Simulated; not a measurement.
The coordinates of a crystal:

```xyz
8
Lattice="4.8686 0.0000 0.0000 0.0000 4.8686 0.0000 0.0000 0.0000 4.8686" Properties=species:S:1:pos:R:3 pbc="T T T"
Be    0.0000    0.0000    0.0000
S     1.2172    1.2172    3.6515
Be    0.0000    2.4343    2.4343
S     1.2172    3.6515    1.2172
Be    2.4343    0.0000    2.4343
S     3.6515    1.2172    1.2172
Be    2.4343    2.4343    0.0000
S     3.6515    3.6515    3.6515
```

### What would you see if this were drawn?

The formula is BeS. It is face-centred cubic, space group F-43m (No. 216). Among the common structure types it is zinc blende (sphalerite type). One cell contains 4 Be, 4 S, 8 atoms in all. The polyhedra are BeS4 tetrahedra; they share corners. Each Be atom has four S in a tetrahedral arrangement at 2.11 Å around it. The coordination shell of S holds four Be in a tetrahedral arrangement at 2.11 Å. The bonds build a three-dimensional framework.

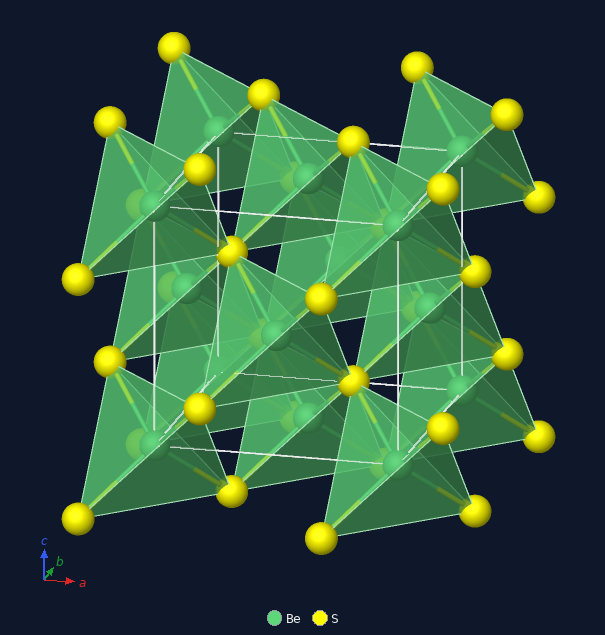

Figure: polyhedral view slightly off an axis. The parallelepiped is the conventional unit cell. Some atoms of the next cells are drawn as well.

It goes back to a structure based on an entry of the Crystallography Open Database. Earlier steps of the study may have refined or changed the cell and positions. It was run through an electronic-structure code as a DFT input.

Cost: the run behind this (2 atoms in its input) took 5.2 s (wall time) on 4 threads of AMD EPYC 9R45 (Zen 5), with a peak memory of 0.47 GiB. Command: `dft run input.yaml --threads 4 --pin off --max-ram 4608MiB --backend cpu --events-out ev --progress --plain --runs-dir out`. The host was shared, so the time is rough. The program was a development build.
